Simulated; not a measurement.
**A Fermi-surface study of Al₃Ni₅ (space group Cmmm, No. 65)**

Input file:

```yaml
crystal:
  lattice:
    - [3.27784941, -3.70047155, 0.0]
    - [3.27784941, 3.70047155, 0.0]
    - [0.0, 0.0, 3.72527337]
  atoms:
    - { symbol: Al, position: [0.5, 0.5, 0.0] }
    - { symbol: Al, position: [0.77873701, 0.22126299, 0.5] }
    - { symbol: Al, position: [0.22126299, 0.77873701, 0.5] }
    - { symbol: Ni, position: [0.0, 0.0, 0.0] }
    - { symbol: Ni, position: [0.0, 0.5, 0.0] }
    - { symbol: Ni, position: [0.5, 0.0, 0.0] }
    - { symbol: Ni, position: [0.27589205, 0.27589205, 0.5] }
    - { symbol: Ni, position: [0.72410795, 0.72410795, 0.5] }
basis:
  ecutwfc: 420
kpoints:
  mp_grid: { grid: [8, 8, 10] }
hamiltonian:
  xc: pbe
scf:
  occupations: { method: gaussian, width: 0.05 }
output:
  forces: true
  eigenvalues: true
  eigenstates:
    nscf_kmesh: { grid: [16, 16, 22] }
    top_band: c6
    de_dk: true
    localisation: true
  stress: true
checkpoint:
  write: ck
  compress: false
  write_wavefunctions: false
  write_every: 100000
```

Launched as:

```sh
dft run input.yaml --threads 2 --pin off --max-ram 5120MiB --backend cpu --events-out ev --progress --plain --runs-dir out
```

Method: DFT PBE, scalar-relativistic, plane waves, PAW; levels and slopes on a dense k mesh at the converged density. No spin polarisation. k mesh for the levels: 16×16×22. Cell and positions as given, without relaxation (residual pressure 7 GPa). The cell comes from a database of computed structures, not from a measurement.

Part 1: The sheets

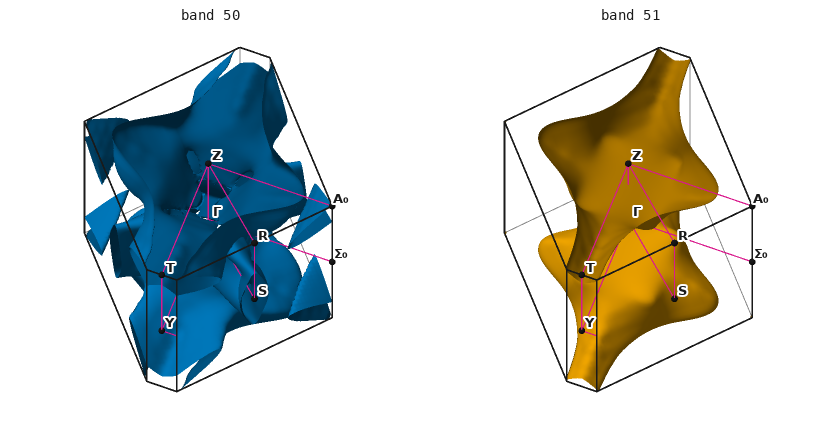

Computed Fermi surface of this crystal. Each panel holds one band. The brighter face of a sheet looks towards empty states.

Question: Summarise the topology of this Fermi surface.

Answer: Two bands cross the Fermi level; this is a three-dimensional metal.

Band 50: a multiply connected open sheet, with filled and empty regions both running through the repeated zones in all directions (the band is filled at Γ, T, Z and S and empty at Y and R).
Band 51: one open electron tube parallel to Γ–Y.
The shape of the surface of band 50 changes its kind within 0.03 eV of this level, so small parts may appear, vanish, join or separate.

Question: What does the calculation give for N(E_F) and the Drude plasma frequency?

Answer: The density of states at the Fermi level is 4.3 states/eV per primitive cell. The intraband plasma frequencies along the cartesian axes x, y and z of the cell as given are 3.9, 3.2 and 3.7 eV.

Part 2: Speeds

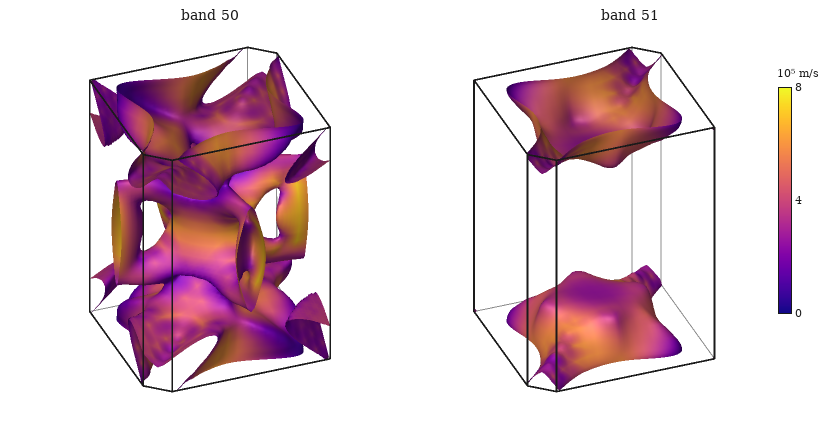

Fermi surface of this crystal, coloured by the Fermi speed.

Question: Give the range and mean of the Fermi speed for each band.

Answer: Band 50: 1.4 to 6.2 × 10⁵ m/s over most of the sheet, 3.1 × 10⁵ m/s on average over states. Band 51: 2.4 to 5.8 × 10⁵ m/s over most of the sheet, 3.9 × 10⁵ m/s on average over states.

Question: Which of these bands adds most to the density of states at the Fermi level?

Answer: Band 50, with 3.5 of 4.3 states/eV per cell.

Part 3: Weight on the atoms

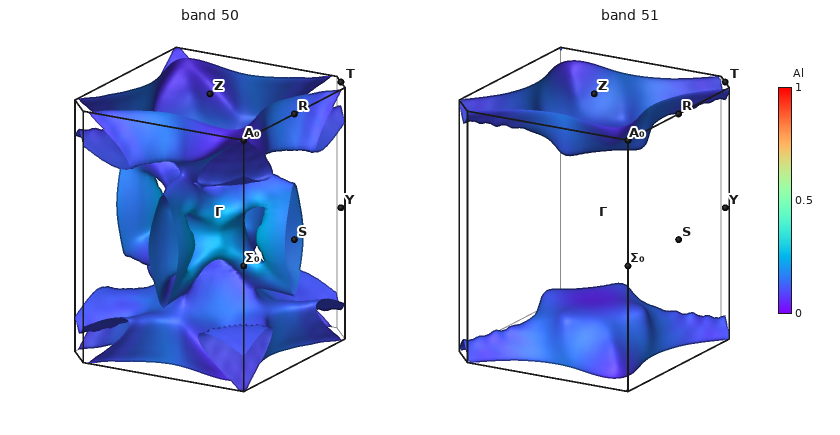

Fermi surface of this crystal, coloured by the weight of the states on Al (Voronoi cells).

Question: On which elements do the states at the Fermi level lie?

Answer: Band 50 and band 51: Ni (88 %) and Al (12 %).

Part 4: Cuts and bands

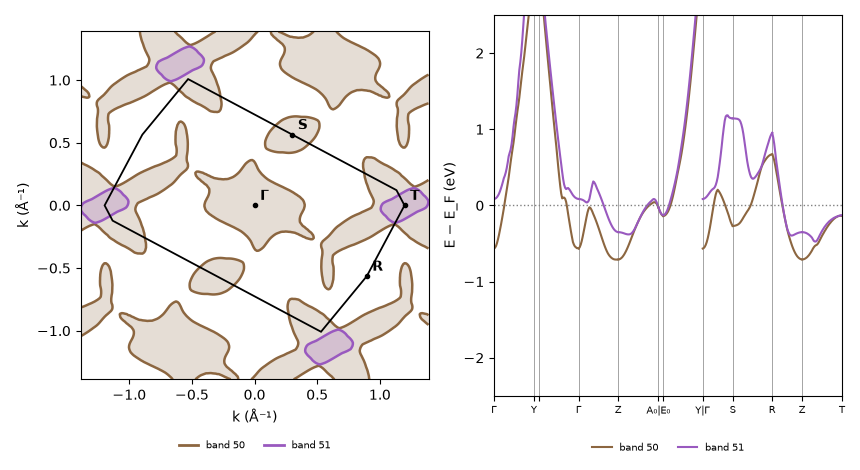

This crystal: cut through the Fermi surface in the plane through Γ, T and S, filled states shaded, and the bands that cross the Fermi level.

Question: Give each band's level at the labelled points, in eV from the Fermi level.

Answer:
| band | Γ | Y | T | Z | S | R |
| --- | --- | --- | --- | --- | --- | --- |
| band 50 | −0.57 | above | −0.14 | −0.71 | −0.27 | +0.67 |
| band 51 | +0.08 | above | −0.13 | −0.35 | +1.14 | +0.95 |

Negative values are filled states; "above" and "below" lie outside the plotted window.

A magnetic state wasn't tried and may lie lower. Necks and pockets thinner than about two mesh steps aren't resolved, so separate pockets may in truth be joined.

Cost: 90 s on 2 threads of Intel(R) Xeon(R) Platinum 8488C (Sapphire Rapids), with other jobs on the host, peak memory 2 GiB.
